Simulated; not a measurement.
## Zr₁₆SeO₃₁: single-point calculation (part 1 of 3)

- system: Zr₁₆SeO₃₁ (defect cell, 48 atoms in the cell)
- method: DFT PBE, scalar-relativistic, plane waves, PAW, spin-polarised

The structure derives from a Materials Project entry. Figures and captions count atoms from 1; the log counts them from 0 in places.

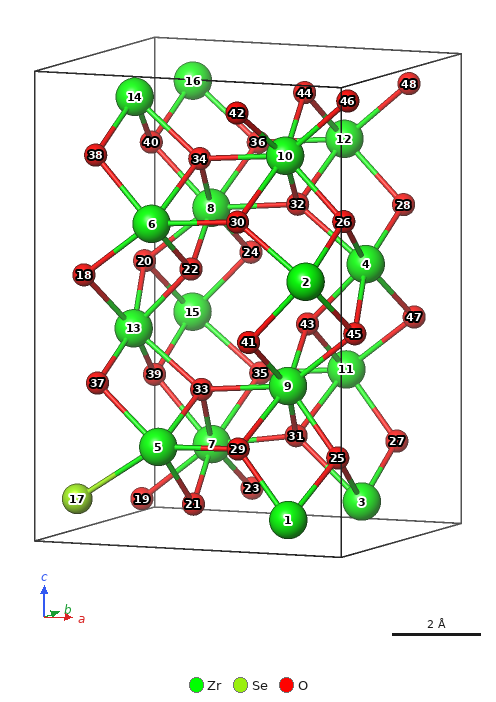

Fig. 1: The input geometry (ball-and-stick view of the cell of the calculation, seen slightly off an axis; atoms are numbered from 1 in the order of the input). An atom can appear more than once, as a periodic image.

### Input
```yaml
crystal:
  lattice:
    - [7.666092, 0.0, 0.0]
    - [0.0, 6.895578, 0.0]
    - [0.0, 0.0, 10.851681]
  atoms:
    - { symbol: Zr, position: [0.7777238487, 0.1255581011, 0.0627424545], spin: 0.2 }
    - { symbol: Zr, position: [0.8343664343, 0.125176997, 0.5719056695] }
    - { symbol: Zr, position: [0.8222319751, 0.6252954328, 0.0675452341] }
    - { symbol: Zr, position: [0.8350117956, 0.6252661204, 0.5734181318] }
    - { symbol: Zr, position: [0.3533233899, 0.1267102515, 0.2034772429], spin: 0.2 }
    - { symbol: Zr, position: [0.3320072736, 0.1250599249, 0.6777722901] }
    - { symbol: Zr, position: [0.3331333573, 0.6258990843, 0.1727227549] }
    - { symbol: Zr, position: [0.3318972238, 0.6249361178, 0.6757926728] }
    - { symbol: Zr, position: [0.676808022, 0.3811652357, 0.3259397255] }
    - { symbol: Zr, position: [0.6688850816, 0.3775672069, 0.8162477273] }
    - { symbol: Zr, position: [0.6762506297, 0.86964161, 0.3259886567] }
    - { symbol: Zr, position: [0.6688858724, 0.8724236031, 0.8164205723] }
    - { symbol: Zr, position: [0.1740588069, 0.380023654, 0.4314035631] }
    - { symbol: Zr, position: [0.1763531708, 0.3826137124, 0.9240781722], spin: 0.2 }
    - { symbol: Zr, position: [0.1741038757, 0.8712461147, 0.4312312664] }
    - { symbol: Zr, position: [0.1770820261, 0.8661640711, 0.9235566323], spin: 0.2 }
    - { symbol: Se, position: [0.090679755, 0.12274287, 0.0841079357], spin: 0.2 }
    - { symbol: O, position: [0.1116172608, 0.1252380456, 0.561405098] }
    - { symbol: O, position: [0.1051024524, 0.6250173351, 0.0486686989] }
    - { symbol: O, position: [0.113708602, 0.625485049, 0.5554299111] }
    - { symbol: O, position: [0.3683504306, 0.3819682541, 0.0636466379] }
    - { symbol: O, position: [0.3629812147, 0.3752228482, 0.5644493701] }
    - { symbol: O, position: [0.3695567119, 0.8674626861, 0.0625984387] }
    - { symbol: O, position: [0.3630241044, 0.8751215308, 0.5642206315] }
    - { symbol: O, position: [0.8405534066, 0.3775950404, 0.1788850784] }
    - { symbol: O, position: [0.8609081313, 0.3755452663, 0.6828390388] }
    - { symbol: O, position: [0.8395683048, 0.8728907582, 0.1789613533] }
    - { symbol: O, position: [0.8608211473, 0.8747316029, 0.6828984604] }
    - { symbol: O, position: [0.6144632937, 0.125699833, 0.2081384297] }
    - { symbol: O, position: [0.6123869241, 0.1250684243, 0.691154083] }
    - { symbol: O, position: [0.607971313, 0.6249624187, 0.2002114364] }
    - { symbol: O, position: [0.6131083732, 0.624934868, 0.69326349] }
    - { symbol: O, position: [0.3961228452, 0.3790120356, 0.3091520273] }
    - { symbol: O, position: [0.3893179237, 0.3811942337, 0.8000653705] }
    - { symbol: O, position: [0.3958476955, 0.8725378979, 0.3085878553] }
    - { symbol: O, position: [0.3894536968, 0.8685649634, 0.799639693] }
    - { symbol: O, position: [0.1556152785, 0.1259312002, 0.3326466921] }
    - { symbol: O, position: [0.1500227835, 0.124744707, 0.8177848981] }
    - { symbol: O, position: [0.1462527458, 0.6256066348, 0.3146964958] }
    - { symbol: O, position: [0.1361044207, 0.6244101895, 0.8086909455] }
    - { symbol: O, position: [0.6483967454, 0.1253918756, 0.436188276] }
    - { symbol: O, position: [0.610434128, 0.1251140402, 0.9231782316] }
    - { symbol: O, position: [0.645334156, 0.6253553004, 0.4394630511] }
    - { symbol: O, position: [0.6360223878, 0.6245538668, 0.931622334] }
    - { symbol: O, position: [0.8960227844, 0.377812435, 0.4451535399] }
    - { symbol: O, position: [0.8767549455, 0.3687049569, 0.9406370488] }
    - { symbol: O, position: [0.8959553291, 0.872915174, 0.4450922344] }
    - { symbol: O, position: [0.8761552966, 0.8808017427, 0.9406328169] }
magnetization:
  spin_polarized: true
basis:
  ecutwfc: 420
  fft_grid_basis: typed
kpoints:
  mp_grid: { grid: [2, 2, 1] }
hamiltonian:
  xc: pbe
  pseudopotentials: { kind: paw }
scf:
  occupations: { method: gaussian, width: 0.05 }
output:
  forces: true
  stress: false
  eigenvalues: true
  bader: true
  write_density: true
  volumetric_format: npy
  populations: true
```

Hardware: 4 threads of Arm Neoverse V2, 24 GiB of memory available, shared host.

Launch command:
```bash
dft run input.yaml --threads 4 --pin off --max-ram 10240MiB --backend cpu --events-out ev --progress --plain --runs-dir out
```

### Log
```
Engine: dft, aarch64-unknown-linux-gnu
Pseudopotentials: kind: paw
Pseudopotential: Zr, paw, valence charge 12, recommended cutoff 420 eV (normal), Zr.paw
Pseudopotential: Se, paw, valence charge 16, recommended cutoff 420 eV (normal), Se.paw
Pseudopotential: O, paw, valence charge 6, recommended cutoff 420 eV (normal), O.paw
Functional definition: PBE
  parameter kappa = 0.804
  parameter beta = 0.06672455060314922
  exchange = pbe_x(kappa = kappa, mu = beta*pi^2/3)
  correlation = pbe_c(beta = beta)
Crystal: 48 atoms, lattice volume = 573.643 Å³
Basis set: ecut = 420 eV, 11187 PW (Γ), exchange–correlation on 108×96×150 points (8 copies of the dense FFT grid, shifted against one another)
Bands: 246, of which v1, the nominal top of the filled ones, is band 197 counted from 1 (196 counted from 0)
Symmetry: 1 space group operations
Space group: P1 (ITA 1), of the structure as read, at distance tolerance 8.3e-5 Å
Magnetic group: BNS 1.1 (UNI 1), of the structure as read, at distance tolerance 8.3e-5 Å
k-points: 4
Non-local potential: Zr, projectors of the file, l = 0: 3, l = 1: 2, l = 2: 2, l = 3: 2
Non-local potential: Se, projectors of the file, l = 0: 2, l = 1: 2, l = 2: 3, l = 3: 1
Non-local potential: O, projectors of the file, l = 0: 2, l = 1: 2, l = 2: 1
PAW form: soft (Blöchl's): semilocal exchange-correlation on the pseudo side does not see the compensation charge
PAW one-centre angular grid: Zr, 590 points (default); XC on 64 Gauss nodes
PAW one-centre angular grid: Se, 590 points (default); XC on 64 Gauss nodes
PAW one-centre angular grid: O, 110 points (default); XC on 64 Gauss nodes
Initial density: superposition of atomic densities (chi_scale 0.1, normalization cell, long waves kept (reshape's long-wave potential 0.19 eV rms))
Starting moments: Σ|m| = 1 μB on 5 of 48 sites
Initial wavefunctions: pseudopotential atomic-orbital guess
Functional: x = pbe(κ = 0.804, μ = 0.2195149727645171), c = pbe(β = 0.06672455060314922)
SCF iter   1: F=—  HF=-90081.849911 eV  |F-HF|=—  |Δ(HF+E_count)|=         —  Δρ=2.88e-2 (↑2.80e-2 ↓2.88e-2)  dr2=2.07e1  dr2_m=2.81e-2  M=0.000 μB ∫|m|=0.115 μB  β_m=0.30  ethr=3.10e-3  ⟨swp⟩=5.2  Hψ=6556  notcnv=0  defer=96
Mixer restart at iter 1: flushing history
preconditioner: auto → Resta (q_TF=auto, 2.563 Å⁻¹)  ε∞=4.0  [insulator: Δε(μ)=2.177 eV  Ē_g=16.838 eV  σ=0.050 eV  W_gap=1.00  n_scr=166 (ndim 8)  ℏωp=29.1 eV  f_vac=0.000  D(μ)=0.00/eV (n_scr^D=0)  ε∞_Penn≈4.0]
spin=Collinear: Resta preconditioning applied to the charge; magnetization (m = ρ↑ − ρ↓) channel mixes plain (no charge-response kernel on spin).
SCF iter   2: F=—  HF=-90080.055133 eV  |F-HF|=—  |Δ(HF+E_count)|=    1.79e0  Δρ=2.05e-2 (↑1.99e-2 ↓2.05e-2)  dr2=1.01e1  dr2_m=1.40e-2  M=0.000 μB ∫|m|=0.094 μB  β_m=0.59  ethr=3.10e-3  ⟨swp⟩=2.0  Hψ=2307  notcnv=0  defer=349
SCF iter   3: F=—  HF=-90079.840425 eV  |F-HF|=—  |Δ(HF+E_count)|=   2.15e-1  Δρ=6.51e-3 (↑6.51e-3 ↓6.47e-3)  dr2=1.34e0  dr2_m=3.17e-4  M=0.000 μB ∫|m|=0.029 μB  β_m=0.59  ethr=2.57e-3  ⟨swp⟩=2.0  Hψ=2787  notcnv=0  defer=349
SCF iter   4: F=—  HF=-90079.837830 eV  |F-HF|=—  |Δ(HF+E_count)|=   2.60e-3  Δρ=2.31e-3 (↑2.28e-3 ↓2.31e-3)  dr2=1.17e-1  dr2_m=7.50e-5  M=0.000 μB ∫|m|=0.008 μB  β_m=0.79  ethr=3.39e-4  ⟨swp⟩=3.8  Hψ=3298  notcnv=0  defer=314
SCF iter   5: F=—  HF=-90079.902303 eV  |F-HF|=—  |Δ(HF+E_count)|=   6.45e-2  Δρ=1.34e-3 (↑1.34e-3 ↓1.34e-3)  dr2=3.42e-2  dr2_m=2.66e-6  M=0.000 μB ∫|m|=0.001 μB  β_m=0.70  ethr=2.97e-5  ⟨swp⟩=2.0  Hψ=3494  notcnv=0  defer=314
SCF iter   6: F=—  HF=-90079.903598 eV  |F-HF|=—  |Δ(HF+E_count)|=   1.30e-3  Δρ=4.67e-4 (↑4.67e-4 ↓4.67e-4)  dr2=4.49e-3  dr2_m=9.05e-7  M=0.000 μB ∫|m|=0.001 μB  β_m=0.76  ethr=8.68e-6  ⟨swp⟩=2.0  Hψ=2992  notcnv=0  defer=314
SCF iter   7: F=—  HF=-90079.907901 eV  |F-HF|=—  |Δ(HF+E_count)|=   4.30e-3  Δρ=1.44e-4 (↑1.44e-4 ↓1.44e-4)  dr2=5.16e-4  dr2_m=3.89e-8  M=0.000 μB ∫|m|=0.000 μB  β_m=0.78  ethr=1.14e-6  ⟨swp⟩=2.0  Hψ=3416  notcnv=0  defer=314
SCF iter   8: F=—  HF=-90079.908528 eV  |F-HF|=—  |Δ(HF+E_count)|=   6.27e-4  Δρ=7.14e-5 (↑7.14e-5 ↓7.10e-5)  dr2=1.04e-4  dr2_m=4.04e-9  M=0.000 μB ∫|m|=0.000 μB  β_m=0.71  ethr=1.31e-7  ⟨swp⟩=2.0  Hψ=3416  notcnv=0  defer=314
SCF iter   9: F=—  HF=-90079.908570 eV  |F-HF|=—  |Δ(HF+E_count)|=   4.22e-5  Δρ=2.36e-5 (↑2.31e-5 ↓2.36e-5)  dr2=9.38e-6  dr2_m=5.95e-9  M=0.000 μB ∫|m|=0.000 μB  β_m=0.75  ethr=2.64e-8  ⟨swp⟩=2.0  Hψ=3416  notcnv=0  defer=314
SCF iter  10: F=—  HF=-90079.908320 eV  |F-HF|=—  |Δ(HF+E_count)|=   2.50e-4  Δρ=1.13e-5 (↑1.13e-5 ↓1.12e-5)  dr2=2.14e-6  dr2_m=8.77e-10  M=0.000 μB ∫|m|=0.000 μB  β_m=0.74  ethr=2.38e-9  ⟨swp⟩=2.0  Hψ=3544  notcnv=0  defer=314
SCF iter  11: F=—  HF=-90079.908323 eV  |F-HF|=—  |Δ(HF+E_count)|=   2.99e-6  Δρ=4.07e-6 (↑4.06e-6 ↓4.07e-6)  dr2=3.09e-7  dr2_m=5.81e-11  M=0.000 μB ∫|m|=0.000 μB  β_m=0.77  ethr=5.43e-10  ⟨swp⟩=2.0  Hψ=3416  notcnv=0  defer=314
SCF iter  12: F=—  HF=-90079.908324 eV  |F-HF|=—  |Δ(HF+E_count)|=   3.62e-7  Δρ=2.39e-6 (↑2.39e-6 ↓2.39e-6)  dr2=1.18e-7  dr2_m=3.18e-12  M=0.000 μB ∫|m|=0.000 μB  β_m=0.68  ethr=7.85e-11  ⟨swp⟩=2.0  Hψ=2992  notcnv=0  defer=314
SCF iter  13: F=-90079.908324 eV  HF=-90079.908324 eV  |F-HF|=4.29e-9  |Δ(HF+E_count)|=   1.31e-8  Δρ=5.83e-7 (↑5.81e-7 ↓5.83e-7)  dr2=7.57e-9  dr2_m=1.02e-12  M=0.000 μB ∫|m|=0.000 μB  ethr=2.54e-11  ⟨swp⟩=11.8  Hψ=8275  notcnv=0
SCF 1 converged in 13 iterations: F = -90079.908324 eV  dr2 = 7.57e-9
  greatest PAW one-centre occupation: 1.000 electrons in one spin orbital (limit 2), on the Se atom at site 16 (counted from 0), in its partial waves of l = 2
```

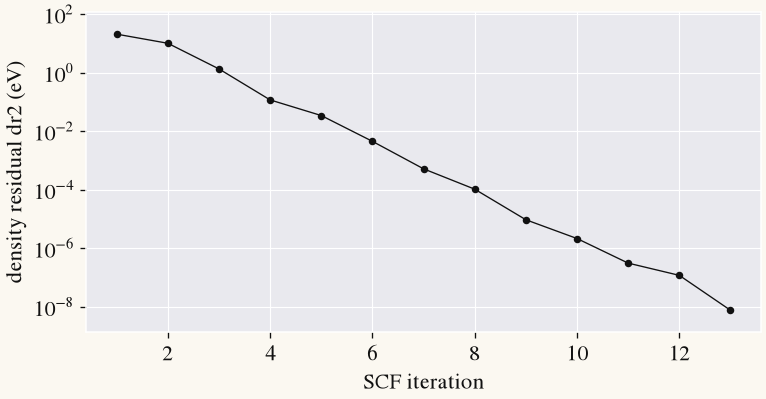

Fig. 2: Convergence of the self-consistent field: density residual dr2 against the SCF iteration. The residual falls at every step.

```
WARN: the starting moments were not kept: the SCF closed with an absolute magnetisation of 1.2e-6 μB, where they sum to 1 μB in size (5 sites). That is at most 0.1 of that sum. Measured as dr2_m measures the in/out step, that magnetisation stands 5.0e-14 eV from none, at or under the dr2_threshold of 1.0e-7 eV: it is no larger than a step whose dr2_m would equal this threshold. The system may hold no moment; this SCF shows only that its start led to no more than that. To try another start: raise the starting moments (crystal.atoms[].spin, magnetization.per_species, magnetization.initial_magnetization, or on a non-collinear deck that types none of these the spinor_matrix: blocks that start its atoms; where the total moment is fixed, keep their sum and leave initial_magnetization as it is; typed ones take the place of any that the run laid by itself, positive ones on a crystal's lanthanoids without a Hubbard term where scf.initial_density.shell_occupations: [] is typed) or, if the notice of its spin-set hold's release reads "site moments contracting" or "site moments show no strong build", lengthen the hold (scf.mixing.spin_hold: { on: { confirm: 4 } }). Each may lead to a state that holds a moment. A second SCF, from the converged charge density, with the starting moments and any scf.initial_density.shell_occupations laid on it anew, would have followed, and was not run: the deck does not ask for one (magnetization.retry_lost_moments is false, the default). To let it run, set magnetization.retry_lost_moments: true and run the deck again, where that key's refused combinations let it; where memory then withholds it, that run's warning says so.
SCF converged after 13 iterations
Magnetization: 0.0000 μB (197.0000 up, 197.0000 down)
Absolute magnetization: 0.0000 μB (∫|ρ↑−ρ↓|, with the PAW one-centre terms)
Spin contamination: 0.0000 ħ² per cell (⟨S²⟩ above its minimum at these occupations)
Per-site moments (μB) at R_I (Å): [(-1.4492365325892158e-8, 0.8186268655173577), (-4.805988797508966e-10, 0.8455282331160613), (-5.2997433151179346e-9, 0.8467192446576448), (1.0799153552181919e-9, 0.8481294948367581), (-1.518037258378104e-8, 0.8260615931968472), (-5.272192134434342e-9, 0.8508734155076574), (-1.3640719647425492e-8, 0.8534562131855356), (-6.163070512288185e-9, 0.8586308474268177), (-3.5610068926224362e-9, 0.8375779835000382), (-1.8239026264082778e-9, 0.8516935122778163), (-2.9907096981503772e-9, 0.8366356265461593), (-2.4265430912421297e-9, 0.8518576769754551), (-1.3601472844063256e-9, 0.8436741930350522), (-2.3452614562913765e-8, 0.8694898330219896), (-1.9045032223418377e-9, 0.8434524753219704), (-2.3556646191397974e-8, 0.8683500013601663), (-1.9637699074135497e-8, 0.9876495548205271), (3.7014482113768586e-9, 0.8700842418589452), (3.42611860098257e-8, 0.8984932155100397), (3.4376244844038038e-9, 0.8754123880933161), (6.348576239178842e-8, 0.8556973376786938), (5.687285525845646e-9, 0.8436741930350522), (6.360934593831072e-8, 0.8534562131855356), (7.66570998925117e-9, 0.8434524753219704), (2.300879682872482e-8, 0.8375779835000382), (5.25931260235293e-10, 0.8516935122778163), (2.2853365898278957e-8, 0.8366356265461593), (2.2628053500850116e-9, 0.8518576769754551), (2.8602502860993802e-8, 0.8260615931968472), (3.2408421567089224e-9, 0.8818619138851873), (9.48742928511694e-9, 0.8777812498250447), (3.958886585531101e-9, 0.8832912016326557), (1.3966084497295524e-8, 0.8701182659711032), (1.5114337910925354e-8, 0.8727605807791117), (1.3156432794058083e-8, 0.8730139408130894), (1.4653913056067743e-8, 0.8710583006269553), (1.7205301312339747e-8, 0.8492281652268839), (4.7787225616559476e-8, 0.8508734155076574), (1.3310944519342604e-8, 0.86782851065276), (4.4968903298357095e-8, 0.8586308474268177), (3.288248018213443e-9, 0.8455282331160613), (1.8898723373981306e-8, 0.8186268655173577), (2.0973463142705477e-9, 0.8481294948367581), (8.7830337332183e-9, 0.8467192446576448), (5.813137757299702e-12, 0.8748760908781638), (1.3778309823548359e-8, 0.8618372136065088), (1.312613174018741e-9, 0.8758013047846288), (1.3988811481820587e-8, 0.8598378555700608)]
Free energy (F): -90079.908324 eV
Harris-Foulkes:  -90079.908324 eV  (|F-HF|=4.29e-9)
Internal energy: -90079.908324 eV  (E = F + TS)
E sigma→0 (E₀):  -90079.908324 eV
Fermi energy:    12.910398 eV
--- Per-component energies (eV) ---
  E_band       = -1754.401459
  E_kinetic    = 10978.850072
  E_local      = -22917.685546  (includes V_loc(G=0)·N_el)
  E_nonlocal   = 2101.638936
  E_hartree    = 8182.985672
  E_xc         = -5029.438923
  E_vxc        = -6139.030442  (∫ρ·V_xc dr)
  E_paw        = -54056.071086  (= ΣΔE_a)
  E_vpaw       = -2144.222817  (= ΣTr[D̂ρ^β])
  E_aug_tail   = 0.076742  (compensation charges beyond the density's cutoff)
  E_ewald      = -29340.264192
  E_smearing   = -0.000000  (= −TS)
  E_closure    = 0.000000  (closes the sum)
  Σ components = -90079.908324   (vs F -90079.908324, Δ=0.00e0)
--- Forces (eV/Å), atoms counted from 1 ---
  atom   1  Zr    -0.04700373    -0.00401745    -0.00291584
  atom   2  Zr     0.01321717    -0.00267935    -0.00345884
  atom   3  Zr    -0.01918675    -0.00006155    -0.00525466
  atom   4  Zr     0.00609091     0.00039594    -0.00632736
  atom   5  Zr     0.02994143    -0.00884696    -0.00062245
  atom   6  Zr    -0.02003511     0.00100881     0.02363233
  atom   7  Zr    -0.00427450    -0.00285727    -0.00010742
  atom   8  Zr    -0.00175052     0.00227386     0.02915758
  atom   9  Zr     0.00614559     0.00587312    -0.00976718
  atom  10  Zr     0.00443048     0.01000262     0.02854724
  atom  11  Zr     0.00471177    -0.00756099    -0.00576772
  atom  12  Zr     0.00160859    -0.01783393     0.01462133
  atom  13  Zr     0.00095543    -0.01394213    -0.02277592
  atom  14  Zr     0.01998879     0.01861001    -0.01170115
  atom  15  Zr    -0.00313355     0.01450143    -0.02364101
  atom  16  Zr     0.00509837    -0.01911249    -0.01583600
  atom  17  Se    -0.00188545     0.01146635     0.02344372
  atom  18  O      0.00791029     0.00103648     0.02162602
  atom  19  O      0.01144640    -0.00455972     0.01482671
  atom  20  O      0.00291979    -0.00242183     0.01314175
  atom  21  O     -0.01014677    -0.00525179    -0.00379788
  atom  22  O      0.00935486    -0.00091625    -0.00194453
  atom  23  O     -0.01292564     0.00899589     0.00431530
  atom  24  O      0.00955781    -0.00311675     0.00263986
  atom  25  O      0.00208722    -0.01213960    -0.00527615
  atom  26  O      0.00461930     0.00339835    -0.00644938
  atom  27  O      0.00739030     0.01209507    -0.01350415
  atom  28  O      0.00252770    -0.00073998    -0.00356610
  atom  29  O     -0.02347872    -0.00216649    -0.00214787
  atom  30  O      0.00909470    -0.00121933     0.00345702
  atom  31  O     -0.03107614     0.00068507     0.00669186
  atom  32  O      0.00967866     0.00514583     0.00470044
  atom  33  O     -0.00125485    -0.00030955    -0.01067656
  atom  34  O     -0.00111455     0.00586459    -0.00940112
  atom  35  O     -0.00284274    -0.00087481    -0.00976204
  atom  36  O      0.00322833    -0.00469036    -0.00528512
  atom  37  O     -0.00160937    -0.00403874    -0.01919639
  atom  38  O     -0.00176890    -0.00446167    -0.00282433
  atom  39  O      0.00635377    -0.00053915    -0.00600452
  atom  40  O     -0.00427245    -0.00001210    -0.00019604
  atom  41  O     -0.00426817     0.00209029    -0.00293397
  atom  42  O      0.00983594     0.00227313     0.01081435
  atom  43  O      0.00026669     0.00228043    -0.00025148
  atom  44  O     -0.00374180     0.00790437    -0.00290513
  atom  45  O     -0.01051290     0.00147794     0.00598016
  atom  46  O      0.00989609    -0.00399756    -0.00052450
  atom  47  O     -0.01143555     0.00066330     0.00611157
  atom  48  O      0.01931261     0.01032612     0.00109834
  max |Σ_I F_I| component: 4.92e-5 eV/Å
--- Band table (eV; the first three rows and the last of 8) ---
```

Time and hardware: the run behind this (48 atoms in its input) took 2.3 min (wall time) on 4 threads of Arm Neoverse V2. The machine was shared with other jobs. The program was a development build.
